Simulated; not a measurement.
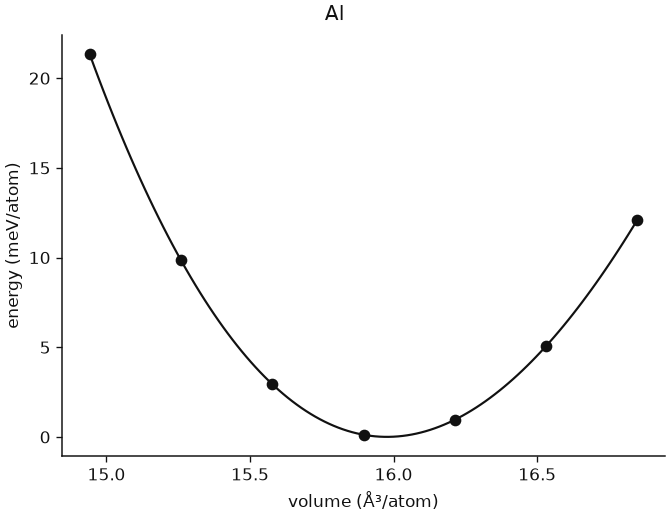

The plot gives the computed energy against volume for Al, space group P6_3/mmc (No. 194).

Starting cell:
```
Al
1.0
     2.82708    0.00000    0.00000
    -1.41354    2.44832    0.00000
     0.00000    0.00000    9.18599
Al
4
Direct
  0.66667 0.33333 0.75000
  0.00000 0.00000 0.50000
  0.33333 0.66667 0.25000
  0.00000 0.00000 0.00000
```

Method: plane-wave DFT, no spin polarisation; energies at scaled volumes of the given cell, shape and fractions fixed, counted from the fit's minimum, third-order Birch-Murnaghan fit. Level: r2SCAN.

```tsv
setting	value
k mesh	11×11×3
occupations	Fermi–Dirac
smearing width	0.05 eV
potentials	built-in PAW
wave cutoff	500 eV
density cutoff	2000 eV
```

This calculation gives: equilibrium volume 15.98 Å³/atom and bulk modulus 89.9 GPa.

Now the level changes from r2SCAN to LDA. The second calculation uses wave cutoff 420.0 eV. What happens?

The equilibrium volume falls from 15.98 to 15.89 Å³/atom (−0.6 %) and the bulk modulus falls from 89.9 to 81.6 GPa (−9.2 %).

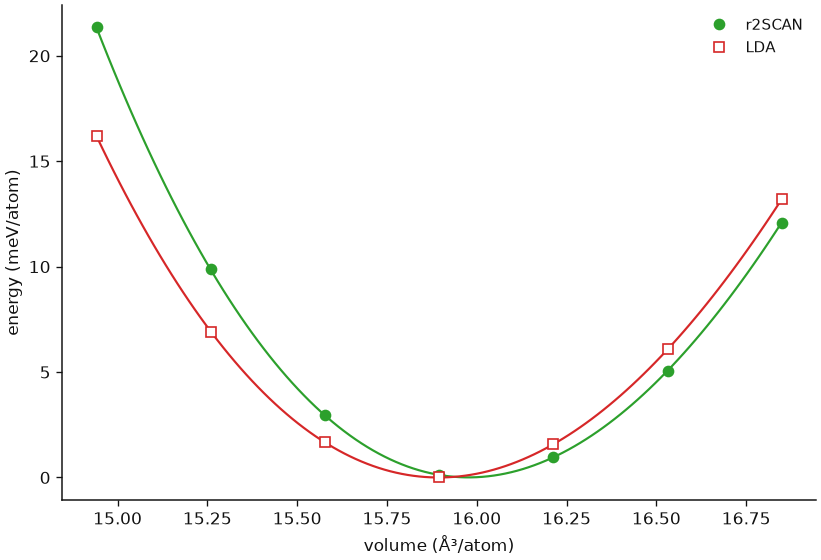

The two results together.

For both, limits of the calculation: shape and atomic fractions are frozen while scaling, which makes layered, chain and framework solids too stiff.

V0 and the bulk modulus come from third-order Birch–Murnaghan fits.

Wall-clock times with 4 atoms in the input: LDA single point (7 runs), 1.2 to 2.1 s each; r2SCAN single point (7 runs), 3.3 to 4.5 s each; LDA equation of state, 11 s; r2SCAN equation of state, 26 s. They ran on 2 threads of Arm Neoverse V1. The times give a sense of scale, and aren't a controlled comparison. The hosts were shared with other jobs. The program was a development build.
